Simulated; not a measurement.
# Single-point calculation of P

System: P (slab, 12 atoms in the cell).
Method: DFT r2SCAN, scalar-relativistic, plane waves, PAW, no spin polarisation.

The structure derives from an entry of the Crystallography Open Database. It belongs to a series of runs on one base structure; here: functional: r2scan. Figures and captions count atoms from 1; the log counts them from 0 in places.

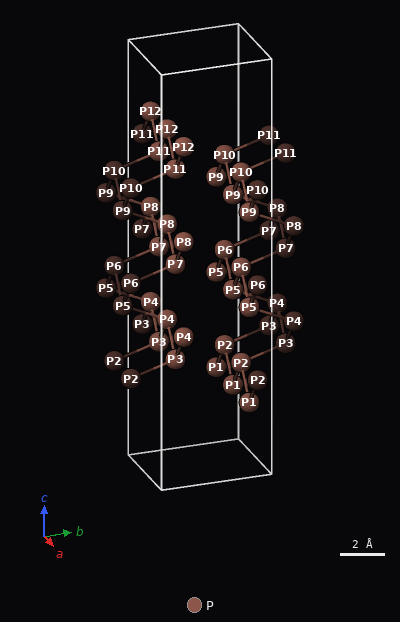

*The structure (ball-and-stick view of the 2 × 1 repeat of the cell, with the vacuum cut short, seen slightly off an axis; neighbours outside the cell are drawn fainter; atoms are numbered from 1 in the order of the input). An atom can appear more than once, as a periodic image.*

The input:
```yaml
crystal:
  lattice:
    - [3.310432478, 0.0, 0.0]
    - [-1.655216239, 5.6427178935, 0.0]
    - [0.0, 0.0, 27.8868311752]
  atoms:
    - { symbol: P, position: [0.9059292215, 0.8118584429, 0.2689441462] }
    - { symbol: P, position: [0.4059292215, 0.8118584429, 0.3224604204] }
    - { symbol: P, position: [0.5940707785, 0.1881415571, 0.3506632329] }
    - { symbol: P, position: [0.0940707785, 0.1881415571, 0.4041795071] }
    - { symbol: P, position: [0.9059292215, 0.8118584429, 0.4323823195] }
    - { symbol: P, position: [0.4059292215, 0.8118584429, 0.4858985938] }
    - { symbol: P, position: [0.5940707785, 0.1881415571, 0.5141014062] }
    - { symbol: P, position: [0.0940707785, 0.1881415571, 0.5676176805] }
    - { symbol: P, position: [0.9059292215, 0.8118584429, 0.5958204929] }
    - { symbol: P, position: [0.4059292215, 0.8118584429, 0.6493367671] }
    - { symbol: P, position: [0.5940707785, 0.1881415571, 0.6775395796] }
    - { symbol: P, position: [0.0940707785, 0.1881415571, 0.7310558538] }
basis:
  ecutwfc: 500
kpoints:
  mp_grid: { grid: [11, 6, 1] }
hamiltonian:
  xc: r2scan
scf:
  occupations: { method: gaussian, width: 0.05 }
output:
  forces: true
  stress: true
  eigenvalues: true
  write_density: true
  write_potential: true
  elf: true
  volumetric_format: npy
efield:
  axis: 3
  dipole_correction: true
  ramp_width: 0.04
```

Machine: 1 thread of Intel Xeon @ 2.50GHz (Skylake/Cascade Lake), 32 GiB of memory available, shared host.

Run as:
```bash
dft run input.yaml --threads 1 --pin off --max-ram 2560MiB --backend cpu --events-out ev --progress --plain --runs-dir out
```

What the program printed:
```
Warning: crystal.symmetry: narrowed to the stabiliser of the k-point mesh — unitary ops 2 → 1; excluded 1 operation that carries a point of the 11×6×1 mesh (shift [0, 0, 0]) off the mesh (the run samples exactly the mesh kpoints.mp_grid names, as under crystal.symmetry.detect: false, and its converged state has the mesh's symmetry, not the crystal's; ε∞, the Born charges and the force constants of a linear response (`dielectric:` by the response, `phonons.method: dfpt`) are averaged over those of the crystal's operations that the state keeps within a tolerance, where `mesh_tensors`, `unaveraged_element` or `gamma_mean_max_change_ev_ang2` stands beside them; a row that `dielectric.field_direction` solves alone is averaged likewise, with nothing beside; a Γ-centred mesh of equal divisions is mapped onto itself by every operation and keeps the whole group, as does a half-shifted one under kpoints.further_shifts: images)
Engine: dft, x86_64-unknown-linux-gnu
Pseudopotentials: kind: paw
Pseudopotential: P, paw, valence charge 5, recommended cutoff 500 eV (meta_gga), P.paw
Functional definition: r2SCAN
  parameter k0 = 0.174
  parameter k1 = 0.065
  parameter a1 = 4.9479
  exchange = r2scan_x(k0 = k0, k1 = k1, a1 = a1)
  correlation = r2scan_c
Crystal: 12 atoms, lattice volume = 520.921 Å³
Basis set: ecut = 500 eV, 13163 PW (Γ), exchange–correlation on 100×180×864 points (64 copies of the dense FFT grid, shifted against one another)
Bands: 42, of which v1, the nominal top of the filled ones, is band 30 counted from 1 (29 counted from 0)
Symmetry: 1 space group operations
k-points: 34 of 66 (time reversal used)
Non-local potential: P, projectors of the file, l = 0: 2, l = 1: 2, l = 2: 2
PAW form: soft (Blöchl's): semilocal exchange-correlation on the pseudo side does not see the compensation charge
PAW frozen core: P, regenerated for the run's functional (the file was generated under x = pbe(κ = 0.804, μ = 0.2195149727645171), c = pbe(β = 0.06672455060314922))
PAW one-centre angular grid: P, 302 points (default); XC on 160 Gauss nodes
Initial density: superposition of atomic densities (neutral atoms: chi_scale 0, normalization atom), corrected by the library's trained network
Initial wavefunctions: pseudopotential atomic-orbital guess
Functional: x = r2scan, c = r2scan; τ floored in thin density (d = 2e-4 eV/Å³)
SCF iter   1: F=—  HF=-9107.821079 eV  |F-HF|=—  |Δ(HF+E_count)|=         —  Δρ=3.86e-3  dr2=1.04e-1  dr2_τ=8.64e-2  ethr=1.77e-3  p=0.000 e·Å  D=5.05e-14 V/Å  ΔV_dip=-0.00 eV  dr2_dipole=2.32e-6  V_vac-E_F(+/−)=5.60/5.60 eV  ⟨swp⟩=8.1  Hψ=8513  notcnv=0  defer=42
efield: sawtooth ramp at fractional position 0.9800 (placed from the atoms, in the widest stretch of the axis that holds none; the zero of the levels goes with the place), width 0.0400; the density the first Hamiltonian is built on has a dipole p = 0.000 e·Å; the dipole correction subtracts the counter field D = 5.05e-14 V/Å, which shifts the + side's vacuum level by -0.00 eV against the − side's; the planar-averaged density in the ramp window peaks in size at 8.4e-6 e/Å³
preconditioner: auto → LDOS  [metal: Δε(μ)=0.006 eV  Ē_g=9.025 eV  σ=0.050 eV  W_gap=0.07  n_scr=42 (ndim 8)  ℏωp=12.6 eV  f_vac=0.451  D(μ)=8.80/eV (n_scr^D=36)  β→1.0]
SCF iter   2: F=—  HF=-9107.885210 eV  |F-HF|=—  |Δ(HF+E_count)|=   6.41e-2  Δρ=1.44e-3  dr2=2.40e-2  dr2_τ=4.07e-4  ethr=1.73e-4  p=0.000 e·Å  D=6.91e-6 V/Å  ΔV_dip=-0.00 eV  dr2_dipole=1.49e-6  V_vac-E_F(+/−)=5.47/5.47 eV  ⟨swp⟩=3.0  Hψ=3159  notcnv=0  defer=166
SCF iter   3: F=—  HF=-9107.884857 eV  |F-HF|=—  |Δ(HF+E_count)|=   3.53e-4  Δρ=6.23e-4  dr2=8.56e-3  dr2_τ=5.44e-5  ethr=4.01e-5  p=0.000 e·Å  D=3.08e-6 V/Å  ΔV_dip=-0.00 eV  dr2_dipole=2.44e-7  V_vac-E_F(+/−)=5.47/5.47 eV  ⟨swp⟩=2.4  Hψ=2568  notcnv=0  defer=166
SCF iter   4: F=—  HF=-9107.883843 eV  |F-HF|=—  |Δ(HF+E_count)|=   1.01e-3  Δρ=3.41e-4  dr2=1.87e-3  dr2_τ=9.15e-6  ethr=1.43e-5  p=0.000 e·Å  D=1.22e-6 V/Å  ΔV_dip=-0.00 eV  dr2_dipole=3.07e-8  V_vac-E_F(+/−)=5.46/5.46 eV  ⟨swp⟩=2.0  Hψ=1859  notcnv=0  defer=166
SCF iter   5: F=—  HF=-9107.883757 eV  |F-HF|=—  |Δ(HF+E_count)|=   8.57e-5  Δρ=2.18e-4  dr2=1.39e-3  dr2_τ=2.51e-6  ethr=3.12e-6  p=0.000 e·Å  D=8.84e-8 V/Å  ΔV_dip=-0.00 eV  dr2_dipole=1.39e-10  V_vac-E_F(+/−)=5.46/5.46 eV  ⟨swp⟩=2.5  Hψ=2075  notcnv=0  defer=166
SCF iter   6: F=—  HF=-9107.883641 eV  |F-HF|=—  |Δ(HF+E_count)|=   1.17e-4  Δρ=1.16e-4  dr2=4.20e-4  dr2_τ=5.02e-7  ethr=2.32e-6  p=-0.000 e·Å  D=-6.98e-7 V/Å  ΔV_dip=0.00 eV  dr2_dipole=1.12e-8  V_vac-E_F(+/−)=5.46/5.46 eV  ⟨swp⟩=1.1  Hψ=1264  notcnv=0  defer=166
SCF iter   7: F=—  HF=-9107.883606 eV  |F-HF|=—  |Δ(HF+E_count)|=   3.48e-5  Δρ=4.54e-5  dr2=2.72e-5  dr2_τ=2.62e-7  ethr=6.99e-7  p=-0.000 e·Å  D=-3.68e-7 V/Å  ΔV_dip=0.00 eV  dr2_dipole=3.61e-9  V_vac-E_F(+/−)=5.46/5.46 eV  ⟨swp⟩=2.0  Hψ=1566  notcnv=0  defer=166
SCF iter   8: F=—  HF=-9107.883686 eV  |F-HF|=—  |Δ(HF+E_count)|=   8.02e-5  Δρ=1.83e-5  dr2=6.26e-6  dr2_τ=2.95e-8  ethr=4.53e-8  p=0.000 e·Å  D=3.24e-8 V/Å  ΔV_dip=-0.00 eV  dr2_dipole=3.83e-11  V_vac-E_F(+/−)=5.46/5.46 eV  ⟨swp⟩=2.2  Hψ=2154  notcnv=0  defer=166
SCF iter   9: F=—  HF=-9107.883687 eV  |F-HF|=—  |Δ(HF+E_count)|=   1.05e-6  Δρ=6.63e-6  dr2=1.06e-6  dr2_τ=6.72e-9  ethr=1.04e-8  p=0.000 e·Å  D=5.85e-8 V/Å  ΔV_dip=-0.00 eV  dr2_dipole=1.36e-10  V_vac-E_F(+/−)=5.46/5.46 eV  ⟨swp⟩=2.1  Hψ=1966  notcnv=0  defer=166
SCF iter  10: F=-9107.883687 eV  HF=-9107.883687 eV  |F-HF|=4.56e-8  |Δ(HF+E_count)|=   6.03e-9  Δρ=2.78e-6  dr2=9.79e-8  dr2_τ=7.80e-10  ethr=1.67e-10  p=0.000 e·Å  D=5.99e-8 V/Å  ΔV_dip=-0.00 eV  dr2_dipole=2.54e-11  V_vac-E_F(+/−)=5.46/5.46 eV  ⟨swp⟩=20.6  Hψ=15760  notcnv=0
SCF 1 converged in 10 iterations: F = -9107.883687 eV  dr2 = 9.79e-8
  greatest PAW one-centre occupation: 0.819 electrons in one spin orbital (limit 2), on the P atom at site 11 (counted from 0), in its partial waves of l = 0
```

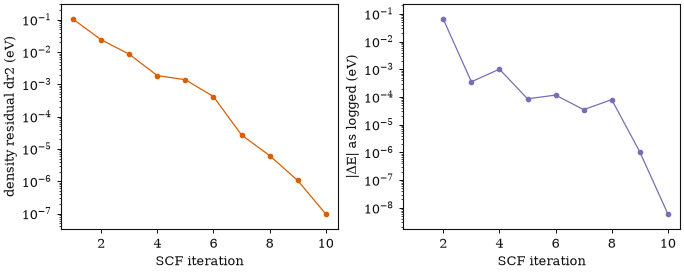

*Convergence of the self-consistent field: density residual dr2 and size of the energy change against the SCF iteration.*

The residual falls at every step.

```
WARN: The output density's exchange-correlation potential varies sharply where the density is thin. Do not read a vacuum level from v_tot or v_xc, or from such a field of the output density. On a cell that repeats whose density bears no net charge and no dipole along the vacuum's axis use v_es (v_loc + v_h of the components); under efield.dipole_correction with no amplitude use v_es + v_field, which holds any external_charges[].barrier, or the levels of the report's work_function block, which leave it out; under a non-zero efield.amplitude the vacuum is tilted and has no level; on a cell that repeats and bears such a dipole with no correction it is tilted too, and efield.dipole_correction with no amplitude gives each side of its ramp a level where efield: is served; in a cell that repeats whose density bears a net charge (total_charge, or a fill off its count) it is curved and has none; of a slab under crystal.periodic whose density bears no net charge use v_es, which has a level on each side, short of where the two are joined; of another it falls or rises all the way out and has none; of a slab beside external_charges read slab_vacuum_level instead, which it has where they leave it neutral. The grid or the basis barely resolves most such structure, and the values can differ between equally converged runs; as a rule a tighter scf.convergence.dr2_threshold does not remove it. Where the density itself ripples (under the LDA too) a higher basis.ecutwfc lessens it. The files hold the spikes' plane waves up to the density's cutoff. Files: v_tot_of_output_density and the like, and their columns of v_z.tsv (output.write_potential); v_xc_of_output_density and the like, and their columns of v_comp_z.tsv (output.write_potential_components). Measured: with its Gaussian average of σ = 0.25 Å subtracted twice, the exchange-correlation potential is over 0.1 eV at 3768 of the grid points where the equally averaged density (valence and model cores) is under 1e-3 e/Å³, and 0.593 eV at the most among them, at an averaged density of 9.7e-4 e/Å³. The input density's (outcome.potential() and, of a run that writes arrays, v_tot and v_xc) is over 0.1 eV, so measured, at 3785 points of its own thin density, 0.594 eV at the most. See output.write_potential in the manual, Limitations
SCF converged after 10 iterations
Free energy (F): -9107.883687 eV
Harris-Foulkes:  -9107.883687 eV  (|F-HF|=4.56e-8)
Internal energy: -9107.872436 eV  (E = F + TS)
E sigma→0 (E₀):  -9107.878062 eV
Entropy (-TS):   -0.011251 eV (-0.938 meV/atom)
Fermi energy:    0.049422 eV
Dipole field:    D = -0.000004 V/Å  (p = -0.000012 e·Å, saw-weighted, corrected)
Work function:   Φ+ = 5.4623 eV   Φ− = 5.4622 eV
Levels:          The Fermi level and band energies are counted from a zero that moves with the ramp; work functions are not
--- Per-component energies (eV) ---
  E_band       = -379.054447
  E_kinetic    = 825.889566
  E_local      = -21774.084694  (includes V_loc(G=0)·N_el)
  E_nonlocal   = 398.415314
  E_hartree    = 10498.942748
  E_xc         = -691.139725
  E_vxc        = -770.302154  (∫ρ·V_xc dr)
  E_paw        = -6908.721950  (= ΣΔE_a)
  E_vpaw       = -93.830876  (= ΣTr[D̂ρ^β])
  E_aug_tail   = 0.000006  (compensation charges beyond the density's cutoff)
  E_vtau       = 36.966071  (kinetic-family band-sum trace: ∫τ·v_τ [+ j·A + Jᵃ·Aᵃ] dr)
  E_efield     = 0.000000  (sawtooth field / dipole correction)
  E_vefield    = 0.000000  (∫n·V_field dr)
  E_ewald      = 8543.916404
  E_core_change = -1.090106  (= ΣΔE_core)
  E_smearing   = -0.011251  (= −TS)
  E_closure    = 0.000000  (closes the sum)
  Σ components = -9107.883687   (vs F -9107.883687, Δ=0.00e0)
--- Forces (eV/Å), atoms counted from 1 ---
  atom   1  P      0.00003746    -0.05080083     1.65058225
  atom   2  P     -0.00007416     0.02022096    -1.63391945
  atom   3  P      0.00004761    -0.05818747     0.38035857
  atom   4  P     -0.00001576    -0.10310701    -0.26097030
  atom   5  P     -0.00004571     0.35250373     0.17438685
  atom   6  P      0.00001226    -0.07130990    -0.22885689
  atom   7  P     -0.00001225     0.07130686     0.22886073
  atom   8  P      0.00004564    -0.35250169    -0.17438812
  atom   9  P      0.00001585     0.10310545     0.26097365
  atom  10  P     -0.00004770     0.05818870    -0.38036125
  atom  11  P      0.00007417    -0.02022095     1.63391920
  atom  12  P     -0.00003749     0.05080024    -1.65058178
  max |Σ_I F_I| component: 3.46e-6 eV/Å
--- Stress (GPa, compression-positive) ---
       -1.643350      -0.000204       0.000029
       -0.000204      -0.543922       0.066569
        0.000029       0.066569      -2.258363
  P = ⅓ Tr σ = -1.4819 GPa (-14.819 kbar)
--- Band table (eV; the first three rows and the last of 34) ---
  k-point 0: bands = ["-15.8134", "-15.2800", "-14.6406", "-13.9462", "-13.2390", "-13.0660", "-9.6544", "-9.2325", "-8.6341", "-7.8710", "-7.0126", "-5.5694", "-5.5195", "-4.7816", "-4.1171", "-4.1060", "-3.6302", "-3.2049", "-3.0597", "-2.9021", "-2.7644", "-2.4109", "-2.0825", "-1.9008", "-1.8893", "-1.7806", "-1.7284", "-1.0273", "-0.8413", "-0.0819", "0.3556", "1.8518", "2.0918", "2.1471", "2.1541", "2.4639", "2.8700", "2.9065", "3.2322", "3.4118", "3.6158", "3.8634"]
  k-point 1: bands = ["-15.7899", "-15.2593", "-14.6270", "-13.9496", "-13.2617", "-13.1141", "-9.6769", "-9.2933", "-8.7027", "-7.9461", "-7.0401", "-5.5984", "-5.4803", "-4.6423", "-4.1710", "-3.8585", "-3.6486", "-3.2193", "-2.9351", "-2.7943", "-2.7703", "-2.3995", "-1.9630", "-1.8875", "-1.8713", "-1.7877", "-1.5472", "-0.9835", "-0.8271", "-0.0060", "0.4196", "1.8065", "2.0390", "2.1118", "2.2090", "2.3878", "2.8654", "2.9225", "3.2351", "3.3459", "3.4326", "3.8853"]
  k-point 2: bands = ["-15.7403", "-15.2158", "-14.5993", "-13.9595", "-13.3095", "-13.2091", "-9.7204", "-9.4056", "-8.8240", "-8.0805", "-7.1131", "-5.7534", "-5.2436", "-4.5072", "-4.1000", "-3.6837", "-3.4640", "-3.2467", "-2.9275", "-2.7823", "-2.3795", "-2.2877", "-1.8916", "-1.8615", "-1.8344", "-1.5476", "-1.1570", "-0.8277", "-0.7162", "0.0990", "0.5711", "1.6447", "1.7158", "2.1016", "2.2139", "2.3268", "2.5659", "2.9259", "3.0015", "3.2398", "3.4752", "3.5455"]
  k-point 33: bands = ["-13.3761", "-12.9684", "-12.5982", "-12.3462", "-12.3085", "-10.5653", "-10.4542", "-10.4421", "-10.3039", "-9.9459", "-9.5028", "-9.4733", "-5.6462", "-5.5030", "-5.3607", "-5.1514", "-5.0665", "-4.5916", "-4.4842", "-3.9359", "-3.7383", "-3.1489", "-2.9832", "-2.6524", "-2.4314", "-2.0944", "-1.7025", "-1.4849", "-1.3574", "-0.2341", "-0.1528", "1.4692", "1.6813", "1.9900", "2.2042", "2.5368", "2.7495", "2.8643", "3.1566", "3.3768", "3.5887", "3.6814"]
```

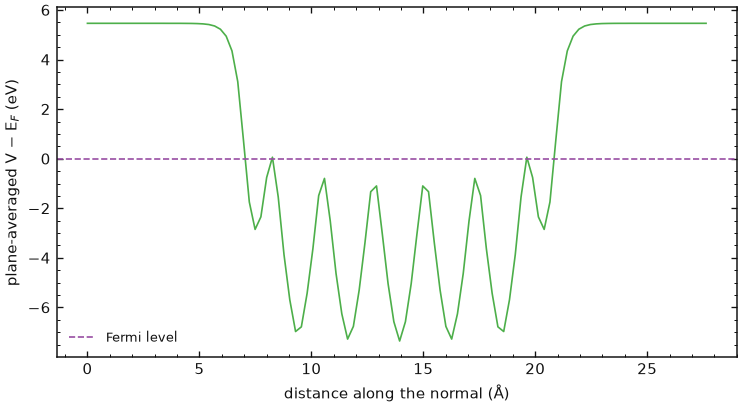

*Plane average of the electrostatic potential energy of an electron across the cell, from the Fermi level.*

The vacuum level lies 5.46 eV above the Fermi level.

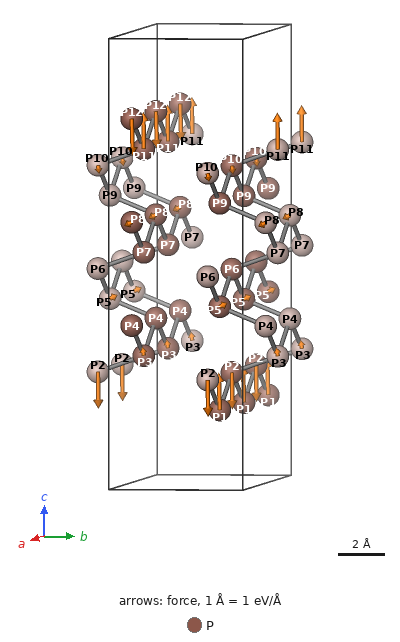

*Forces on the atoms as orange arrows (ball-and-stick view of the 2 × 1 repeat of the cell, with the vacuum cut short, seen slightly off an axis; neighbours outside the cell are drawn fainter; atoms are numbered from 1 in the order of the input).*

The largest act on P1, P12 (1.65 eV/Å); P2, P11 (1.63 eV/Å). The geometry is not a stationary point of this energy.

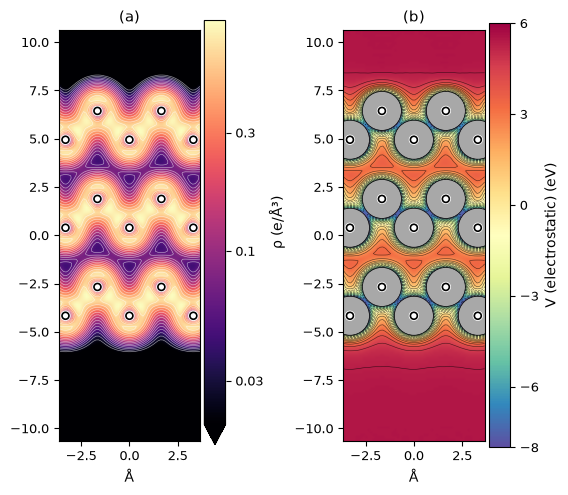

*(a) valence charge density (pseudo); (b) electrostatic potential (local pseudopotential plus Hartree) felt by an electron on the (010) plane of the calculation cell, a cut from vacuum to vacuum. Circles mark the nuclei in the plane (P). Grey discs, where drawn, cover atomic cores.*

Atoms in the plane: P. P–P (2.23 Å): the density is about 0.76 e/Å³ at the midpoint, a local maximum along the line. The density dies away to nearly zero in the vacuum. The fields are those of the smooth PAW valence density.

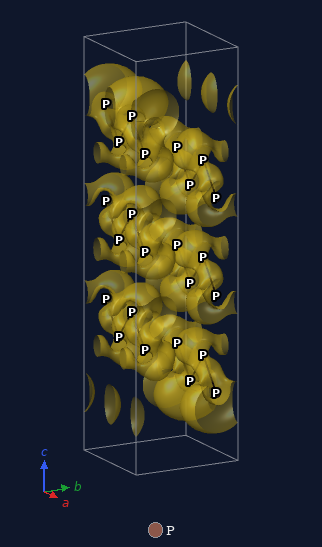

*Isosurface of the electron localisation function at 0.75 (yellow), seen slightly off an axis. Only the valence region is drawn (cores and ρ < 0.01 e/Å³ removed). Sticks mark near contacts.*

Values along some short contacts:

Results in brief:

```csv
quantity,value
outcome,converged
electrons treated,60
free energy,−9107.8837 eV
"work function, top face",5.46 eV
"work function, bottom face",5.46 eV
Fermi energy,0.049 eV
gap on the k-point mesh,none (metallic)
work function (upper face),5.46 eV
largest force (length of the vector),1.651 eV/Å
wall time,3.4 min
peak memory,1.8 GiB
```

Remarks:

The program warns: the k-point mesh lowers the symmetry that the run can use; the exchange-correlation potential is rough where the density is thin.
